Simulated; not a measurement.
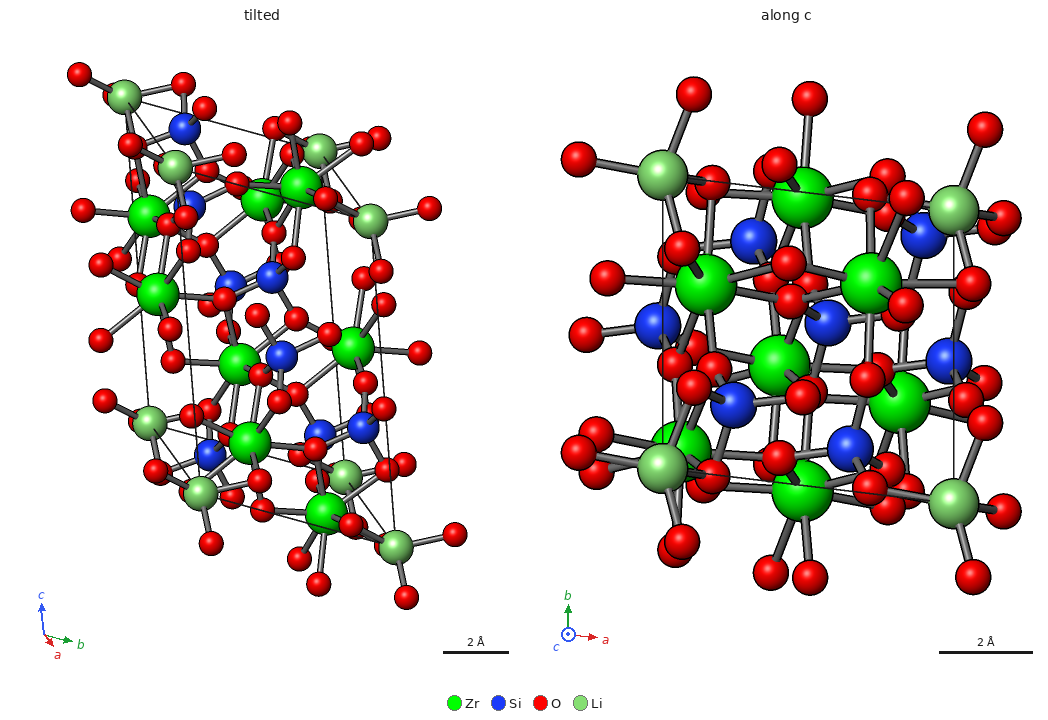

A ball-and-stick rendering, viewed slightly off an axis and along the c axis. Thin lines show the simulation cell, with boundary atoms drawn in all their periodic places. A few atoms beyond the faces are included.

- The stoichiometry is LiZr6Si6O24.
- There is no symmetry operation other than the lattice translations (P1).
- The cell comprises 1 formula unit: 1 Li, 6 Zr, 6 Si, 24 O.
- The neighbours of Zr are eight O at about 2.1 to 2.4 Å. Si is surrounded by four O in a distorted tetrahedral arrangement at about 1.6 Å. Li is surrounded by four O at about 1.8 to 1.9 Å. Some metal-metal contacts may not be counted.
- The bonds build a three-dimensional framework.

The initial geometry was a structure listed in the Materials Project, repeated into a supercell with a point defect put in. The atoms were relaxed in a fixed cell with the program, DFT PBE, scalar-relativistic, plane waves, PAW.

Run time: the PBE relaxation behind this (37 atoms in its input) took 34 s of wall time on 8 threads of Arm Neoverse V1, with a peak memory of 2.5 GiB. The host was shared with other jobs. The program was a development build.
